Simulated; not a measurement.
```xyz
8
Lattice="7.5408 0.0000 0.0000 -3.7704 6.5305 0.0000 0.0000 0.0000 6.2605" Properties=species:S:1:pos:R:3 pbc="T T T"
Zr    0.0000    0.0000    3.1303
Zr    0.0000    0.0000    0.0000
Br    5.3301    0.0000    4.6954
Br    2.6651    4.6160    1.5651
Br    2.2107    0.0000    1.5651
Br    1.1053    1.9145    4.6954
Br   -2.6651    4.6160    4.6954
Br   -1.1053    1.9145    1.5651
```

Space group P6₃/mcm; a structure taken from a database or generated by program, which may or may not match a known phase.

Theory: DFT PBE, scalar-relativistic, plane waves, PAW.

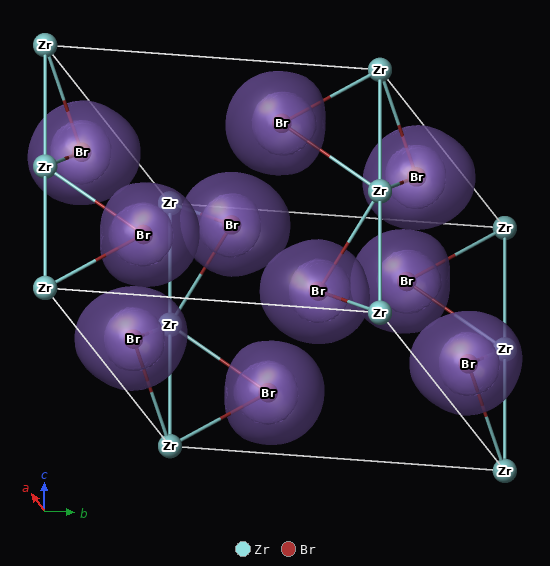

ZrBr3. Isosurface of the ELF at 0.8 (purple), seen at an oblique angle. Core shells and regions of very low density are left out. Sticks mark near contacts.

Core electrons are frozen (PAW), and the valence fields are smoothed inside the atomic spheres.

> Where are the electrons localised?

At this value the surface marks out six regions wrapped around Br (the valence shell of each), counted in one cell of 8 atoms. Any copies at cell faces, edges or corners count once.

Values along some short contacts:
Zr–Br (2.71 Å): the ELF is about 0.35 at the midpoint. Zr–Zr (3.13 Å): the ELF is about 0.45 at the midpoint.

The PBE cell relaxation behind this (8 atoms in its input) took 1.7 min on one thread of Intel Xeon at 2.5 GHz (Skylake/Cascade Lake), with a peak memory of 0.68 GiB. Launch command: `dft run input.yaml --threads 1 --pin off --max-ram 2560MiB --backend cpu --events-out ev --progress --plain --runs-dir out`. The host was shared, so the time is rough. The program was a development build.
